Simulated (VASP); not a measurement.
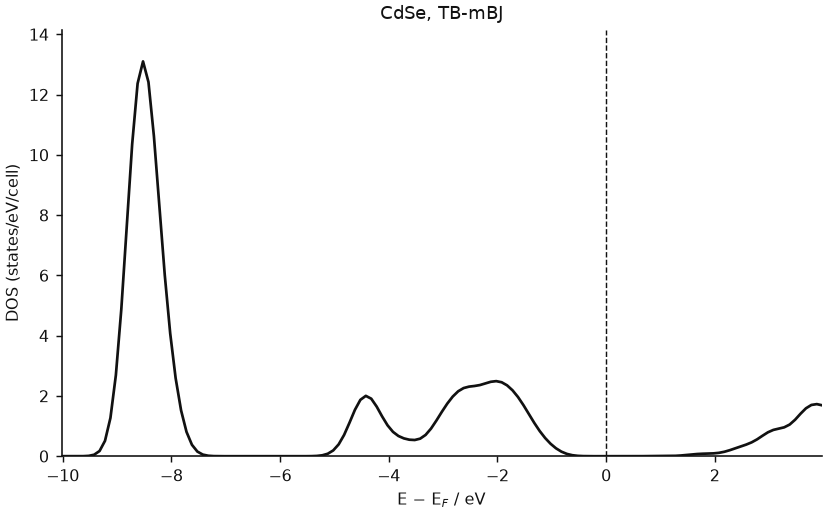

Density of states of zincblende CdSe, space group F-43m, 2 atoms in the primitive cell (cubic a = 6.092 Å). VASP 6.6.1; TB-mBJ, VASP PAW PBE potentials, release 64 (Cd, Se), no spin polarisation, no spin-orbit coupling, 8×8×8 k mesh, 520 eV cutoff, Gaussian smearing of 0.03 eV. Energies are counted from the Fermi level, put mid-gap where there is a gap. The DOS curve is built from the levels of the k mesh with Gaussians 0.55 eV wide, which also blur the band edges; ripples of that width can come from the mesh.

There is a gap; over the k points computed it is 1.94 eV (direct to within 0.02 eV). Within the window shown, the tallest peak of the filled states lies 7.6 eV under the valence-band top, at about 13 states per eV and cell.

The PAW data sets were made with another functional. Spin-orbit coupling is left out, which matters for Se. This is a model potential built to give gaps, with no total energy. The usual form of CdSe is wurtzite, though both occur. The cell was relaxed beforehand with PBEsol.

The TB-mBJ band structure behind this (2 atoms in its input) needed 2.2 min on one MPI rank of Intel Xeon Platinum 8259CL (Skylake/Cascade Lake). Launch command: `mpirun -np 1 vasp_std > vasp.out`. The host was shared with other jobs, which can slow a run.
